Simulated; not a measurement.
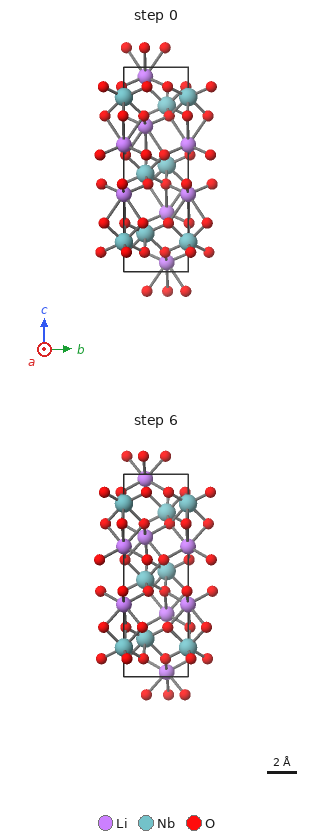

The structure of a crystal of LiNbO₃ (set up in R-3) (coarse preliminary run) before (top) and after (bottom) a relaxation, at one scale.

A ball-and-stick model of the conventional cell (3 times the calculation's cell), seen along the a axis. Lengths and directions refer to the drawn axes.

The calculation used DFT PBEsol, scalar-relativistic, plane waves, PAW. (plane-wave cutoff 420 eV; k-point mesh 6 × 6 × 6; occupations gaussian; smearing width 0.1 eV; no spin polarisation; cell and atoms relaxed; force threshold 0.05 eV/Å; at most 80 steps)

Q: What changed between the two?

A: The energy falls by 0.366 eV per cell of the calculation in 5 accepted moves (6 points after the start). The largest force component goes from 0.65 to 0.031 eV/Å. Pressure: 0.70 GPa at the start and 0.03 GPa at the end. At 1 point the geometry stayed and the basis and grid were re-selected for the new cell (energy shift of 6.8 meV per cell of the calculation at most each time). The largest moves relative to the cell, 0.32 Å, are those of Li atoms. By element the largest moves are Li 0.32 Å, O 0.12 Å, Nb 0.02 Å. The drawn cell changes as follows: a = b 5.212 → 5.196 Å (−0.3 %), c 14.356 → 14.215 Å (−1.0 %); the volume changes by −1.6 %. Among the contacts that change: Li–O 2.563 → 2.240 Å, Li–O 2.006 → 2.145 Å, Nb–O 2.056 → 2.118 Å, Nb–O 1.919 → 1.886 Å. Among the angles between lasting bonds that change: O–Li–O 108.1° → 102.4°, O–Nb–O 88.5° → 94.0°, O–Nb–O 106.7° → 103.7°. The space group stays R-3 (No. 148). Cost: 22 s on 4 threads of Intel(R) Xeon(R) Platinum 8375C CPU @ 2.90GHz (Ice Lake) (shared host), peak memory 0.61 GiB.
